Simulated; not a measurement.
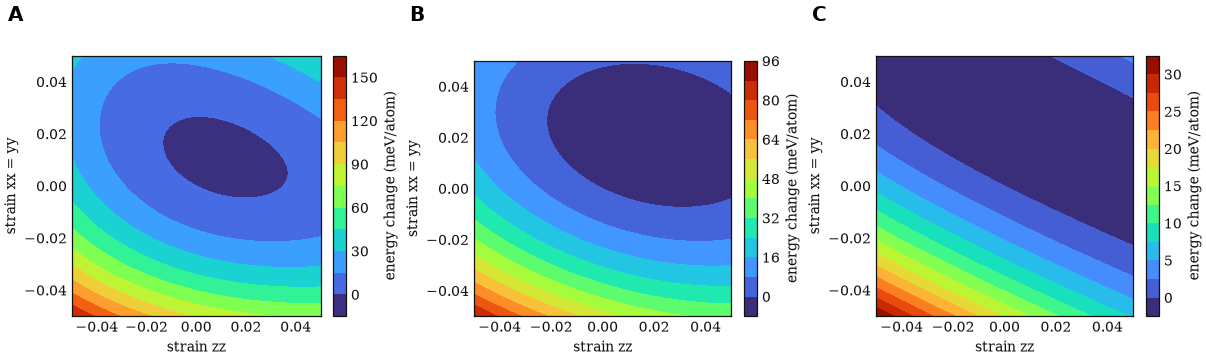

Each panel shows the map of the energy change over strain zz and strain xx = yy for one of these solids: Cs, Im-3m (No. 229), 110.4 Å³/atom; CsCl, Pm-3m (No. 221), 35.0 Å³/atom; MgSe, Fm-3m (No. 225), 20.2 Å³/atom.

Method: biaxial strain in the xy plane and strain along z of a crystal, fractional coordinates fixed, by plane-wave density functional theory with PAW datasets, free energies less that of the undisturbed cell, pressure positive in compression. Level: PBE, no spin polarisation.

Which panel belongs to which solid?

A is MgSe (energy change from −2 meV/atom to 151 meV/atom); B is CsCl (energy change from −6.03 meV/atom to 88.98 meV/atom); C is Cs (energy change from −2.29 meV/atom to 32.48 meV/atom).

For Cs, limits of the calculation: reference crystal is not relaxed.

For CsCl, limits of the calculation: reference crystal is not relaxed.

For MgSe, limits of the calculation: reference crystal is not relaxed.

Timing: 74 of the runs behind this (PBE single point) took 1.3 to 14 s of wall time each (median 2.4 s), on one thread of Arm Neoverse V1. The hosts were shared, and the program was a development build.
